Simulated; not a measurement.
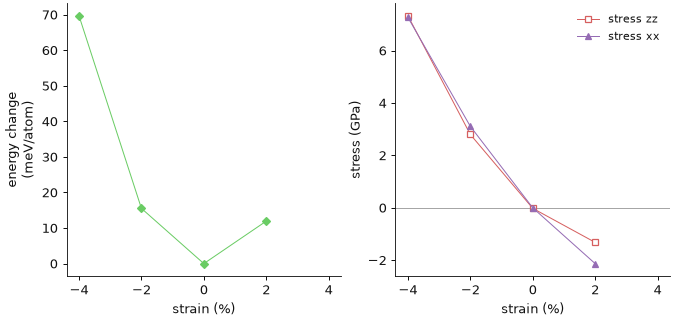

The figure shows the energy change, stress zz and stress xx against strain for GeSb₄Te₇, space group P-3m1 (No. 164).

The given structure:
```
CELL_PARAMETERS angstrom
4.25464 0.00000 0.00000
-2.12732 3.68463 0.00000
0.00000 0.00000 23.36762
ATOMIC_POSITIONS crystal
Ge 0.00000 0.00000 0.50000
Sb 0.66667 0.33333 0.91597
Sb 0.33333 0.66667 0.34430
Sb 0.33333 0.66667 0.08403
Sb 0.66667 0.33333 0.65570
Te 0.33333 0.66667 0.84264
Te 0.66667 0.33333 0.15736
Te 0.00000 0.00000 0.72882
Te 0.66667 0.33333 0.42917
Te 0.33333 0.66667 0.57083
Te 0.00000 0.00000 0.00000
Te 0.00000 0.00000 0.27118
```

Computed with an electronic-structure code: energy, stress and cell of a relaxed crystal along a series of strains, atoms and what the cell freedom names relaxed within the symmetry; stress is positive in compression; plane waves with PAW datasets, Γ-centred k mesh; energies extrapolated to zero smearing. Level: PBEsol, no spin polarisation.

- wave cutoff: 420 eV
- k mesh: 12×12×2
- occupations: Gaussian
- smearing width: 0.1 eV
- strain kind: isotropic
- cell freedom: cell held, all vectors scaled

The stress yy equals the stress xx.

The point at strain 4 % is left out of the plot. What does the calculation give there?

```tsv
strain (%)	energy change (meV/atom)	stress zz (GPa)	stress xx (GPa)
4	40.68	-1.40	-3.45
```

Caveats: a crossing between the sampled k points may be missed; the gap is small or closes, and spin-orbit coupling could change it.

Wall time of the runs with 12 atoms in the input: PBEsol single point, 32 s; PBEsol relaxation (4 runs), 2.4 to 3 min each. They ran on 2 threads of Intel Xeon Platinum 8488C (Sapphire Rapids). Launch command: `dft run input.yaml --threads 2 --pin off --max-ram 5120MiB --backend cpu --events-out ev --progress --plain --runs-dir out`. The times give a sense of scale, and aren't a controlled comparison. The hosts were shared, so the times are rough. The program was a development build.
